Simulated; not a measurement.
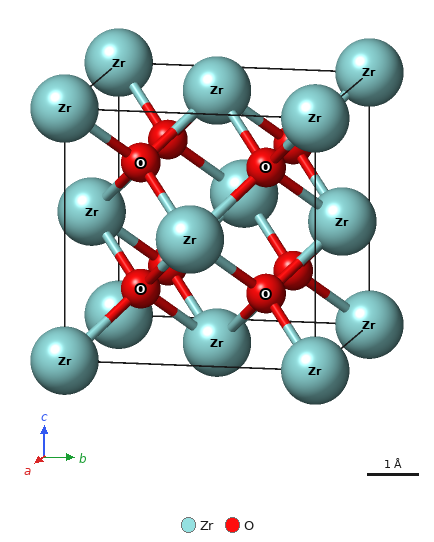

The structure (ball-and-stick view of the cell 4 times as large as that of the calculation, set on its symmetry axes, seen slightly off an axis). An atom can appear more than once, as a periodic image. Near neighbours in the periodic cell (some may lie outside the picture): Zr has 8 O at 2.19 Å; O has 4 Zr at 2.19 Å.

**ZrO2: phonon calculation**

System: ZrO2 (Fm-3m, 3 atoms in the cell).
Method: DFT, PBEsol, plane waves, PAW.

The structure derives from an entry of the Crystallography Open Database.

Input:
```yaml
crystal:
  lattice:
    - [0.0, 2.53212172206, 2.53212172206]
    - [2.53212172206, 0.0, 2.53212172206]
    - [2.53212172206, 2.53212172206, 0.0]
  atoms:
    - { symbol: Zr, position: [0.0, 0.0, 0.0], spin: 0.2 }
    - { symbol: O, position: [0.25, 0.25, 0.25], spin: 0.2 }
    - { symbol: O, position: [0.75, 0.75, 0.75], spin: 0.2 }
kpoints:
  mp_grid: { grid: [8, 8, 8] }
scf:
  occupations: { method: fixed }
hamiltonian:
  xc: pbesol
  pseudopotentials: { kind: paw }
phonons:
  method: dfpt
  dielectric: true
  rigid_motions: translations
magnetization:
  spin_polarized: true
```

Launched with:
```bash
dft run input.yaml --threads 2 --pin off --max-ram 6144MiB --backend cpu --events-out ev --progress --plain --runs-dir out
```

Log:
```
Error: inconsistent input (scf.occupations.method, magnetization): a σ = 0 step fill (method: fixed, or a smearing width below the step floor) with no hard lock on the total moment puts the same N_el/2 bands in each spin channel, which gives a total moment of zero, but the starting moments sum to +0.6000 μB; make the starting moments (crystal.atoms[].spin / magnetization.per_species / magnetization.initial_magnetization) sum to zero, or set magnetization.spin_locking.lock_magnetization: hard with an even integer magnetization.initial_magnetization, or use a smearing method with a finite width, such as fermi_dirac
```

Outcome:

```tsv
quantity	value
outcome	refused by the program
space group (tolerance 0.01 Å)	Fm-3m (225)
hardware	2 threads of Intel Xeon (Sapphire Rapids), 16 GiB of memory available, shared host
```

Diagnosis:

Settings chosen away from the usual ones: magnetization = {"spin_polarized": true}. The program refused the input: “inconsistent input (scf.occupations.method, magnetization): a σ = 0 step fill (method: fixed, or a smearing width below the step floor) with no hard lock on the total moment puts the same N_el/2 bands in each spin channel, which gives a total moment of zero, but the starting moments sum to +0.6000 μB …”

Time and hardware: the run behind this lasted 0.1 s of wall time on 2 threads of Intel Xeon Platinum 8488C (Sapphire Rapids). The machine was shared, and the program was a development build.
